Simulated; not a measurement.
# Calculations on CuF2

### A change

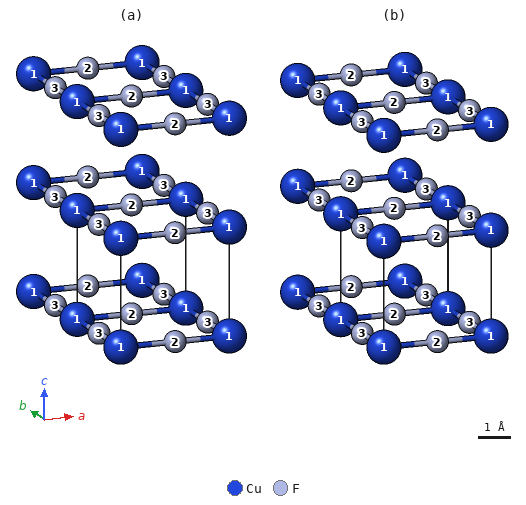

Left: a symmetric starting cell of CuF2. Right: the same structure after one change, at the same scale. Style: ball-and-stick. Shown: the cell of the calculation, repeated 1 × 2 × 2 with one cell outlined, slightly off an axis.

Level of theory: DFT PBEsol, scalar-relativistic, plane waves, PAW. (plane-wave cutoff 420 eV; k-point mesh 12 × 12 × 12; occupations gaussian; smearing width 0.1 eV; no spin polarisation)

> What distinguishes the right structure from the left one?

The cell is strained by −2.7 % along c and −1.2 % across it (volume −5.1 %), the atoms keeping their fractional coordinates. No relaxation follows. The starting cell wasn't computed here and needn't be at equilibrium, so the pressure needn't be due to the change alone.

> How do the computed properties respond?

Among the bonded contacts that change: Cu–F 1.874 → 1.850 Å. The space group stays P4/mmm (No. 123). The pressure is −0.5 GPa (not all of it need come from the change, since the unchanged cell can be under pressure at this level too). The principal stresses (compression positive) are −0.1 GPa along c and −0.7 GPa across it. All forces vanish by symmetry.

Limits of the set-up: an odd number of electrons was run without spin polarisation, which fails if the electron would localise; without a dispersion correction the spacing of layers or molecules that only dispersion holds together is unreliable.

### A change

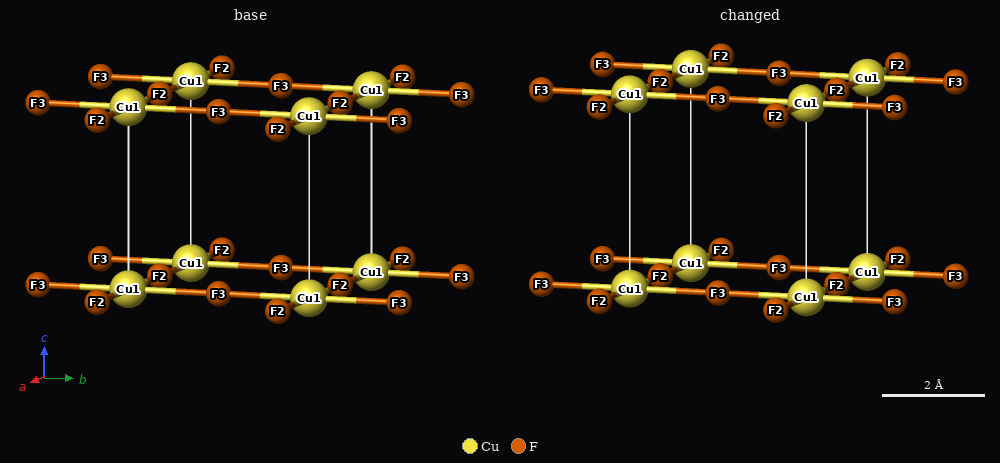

Left: a symmetric starting cell of CuF₂. Right: the same structure after one change, at the same scale. Style: ball-and-stick. Shown: the cell of the calculation, slightly off an axis.

All numbers below come from an electronic-structure code, DFT PBEsol, scalar-relativistic, plane waves, PAW. Settings: plane-wave cutoff 420 eV; k-point mesh 12 × 12 × 12; occupations gaussian; smearing width 0.1 eV; no spin polarisation.

**What distinguishes the right structure from the left one?**

The cell is strained by +6.7 % along c and −2.3 % across it (volume +2.0 %), the atoms keeping their fractional coordinates. No relaxation follows. The starting cell wasn't computed here and needn't be at equilibrium, so the pressure needn't be due to the change alone.

**How do the computed properties respond?**

The pressure is 2.0 GPa (not all of it need come from the change, since the unchanged cell can be under pressure at this level too). The principal stresses (compression positive) are −0.1 GPa along c and 3.0 GPa across it. All forces vanish by symmetry. Near-neighbour distances before and after: Cu–F 1.874 → 1.831 Å. The space group stays P4/mmm (No. 123).

Limits of the set-up: an odd number of electrons was run without spin polarisation, which fails if the electron would localise; without a dispersion correction the spacing of layers or molecules that only dispersion holds together is unreliable.

### Distortion

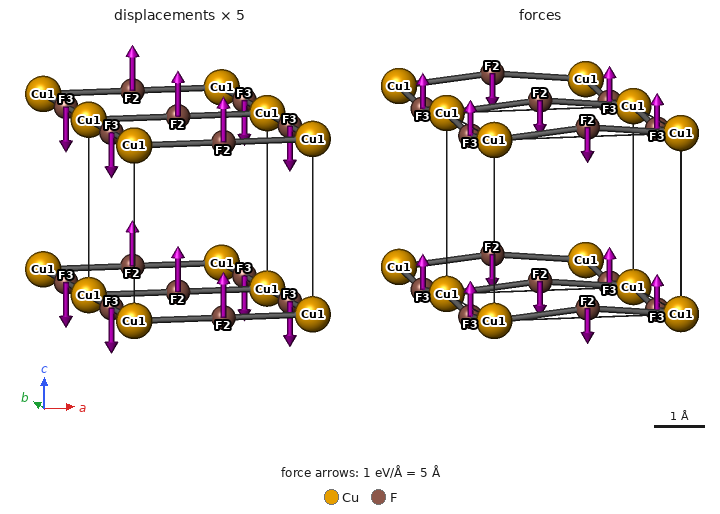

Left: a symmetric starting cell of CuF2, with purple arrows for the displacements applied to it (without the part that the change of the cell carries along). Right: the displaced structure with the computed forces. Besides, the cell is strained by +3.1 % along c and +4.6 % across it (volume +12.9 %). The picture is a ball-and-stick view of the cell of the calculation, repeated 1 × 2 × 1 with one cell outlined, seen slightly off an axis.

The calculation used DFT PBEsol, scalar-relativistic, plane waves, PAW. (plane-wave cutoff 420 eV; k-point mesh 10 × 10 × 10; occupations gaussian; smearing width 0.1 eV; no spin polarisation)

> Describe the distortion and the response.

The F atoms are displaced by 0.19 Å relative to the cell: F2 0.19 Å along +c. No relaxation follows. The starting cell wasn't computed here and needn't be at equilibrium, so the pressure needn't be due to the change alone. The pressure is −9.7 GPa (not all of it need come from the change, since the unchanged cell can be under pressure at this level too). The principal stresses (compression positive) are −0.1 GPa along c and −14.5 GPa across it. The largest forces, 0.15 eV/Å, act on F2 and F3; on F2 it points along −c. The forces point straight back along the displacements (cosine −1.00). Some distances before and after: Cu–F 1.874 → 1.970 Å. The space group (tolerance 0.01 Å) goes from P4/mmm (No. 123) to P-4m2 (No. 115).

Limits of the set-up: an odd number of electrons was run without spin polarisation, which fails if the electron would localise; without a dispersion correction the spacing of layers or molecules that only dispersion holds together is unreliable.

### Distortion

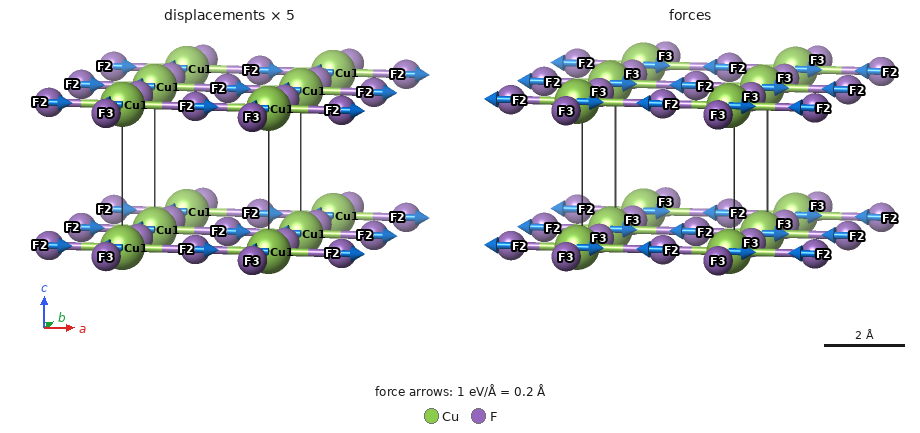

Left: a symmetric starting cell of CuF2, with blue arrows for the displacements applied to it (without the part that the change of the cell carries along). Right: the displaced structure with the computed forces. Besides, the cell is strained by +3.9 % along a, +2.9 % along [0 3 −1], +1.9 % roughly along [0 1 3] (volume +9.0 %). Style: ball-and-stick. Shown: the cell of the calculation, repeated 1 × 2 × 1 with one cell outlined, slightly off an axis.

All numbers below come from DFT PBEsol, scalar-relativistic, plane waves, PAW. Settings: plane-wave cutoff 420 eV; k-point mesh 10 × 10 × 10; occupations gaussian; smearing width 0.1 eV; no spin polarisation.

Question: How do the forces relate to the distortion?

Answer: Atoms are displaced by up to 0.13 Å (root mean square over those that move 0.10 Å) relative to the cell: Cu1 0.13 Å along −a, F2 0.12 Å along +a. No relaxation follows. The starting cell wasn't computed here and needn't be at equilibrium, so the pressure needn't be due to the change alone. The pressure is −2.8 GPa (not all of it need come from the change, since the unchanged cell can be under pressure at this level too). The principal stresses (compression positive) are 2.6 GPa along a, −10.9 GPa along b, none along the third axis. The largest forces, 3.5 eV/Å, act on Cu1 and F2; on Cu1 it points along +a. The forces point straight back along the displacements (cosine −1.00). Near-neighbour distances before and after: Cu–F 1.874 → 1.693 to 2.201 Å. The space group (tolerance 0.01 Å) goes from P4/mmm (No. 123) to P2 (No. 3).

Limits of the set-up: an odd number of electrons was run without spin polarisation, which fails if the electron would localise; without a dispersion correction the spacing of layers or molecules that only dispersion holds together is unreliable.

Run times: 4 timed runs behind this (PBEsol single point; inputs of 3 atoms) took 18 to 89 s of wall time each, on one thread of Arm Neoverse N1. Launch command: `dft run input.yaml --threads 1 --pin off --max-ram 2560MiB --backend cpu --events-out ev --progress --plain --runs-dir out`. The hosts were shared with other jobs. The program was a development build.
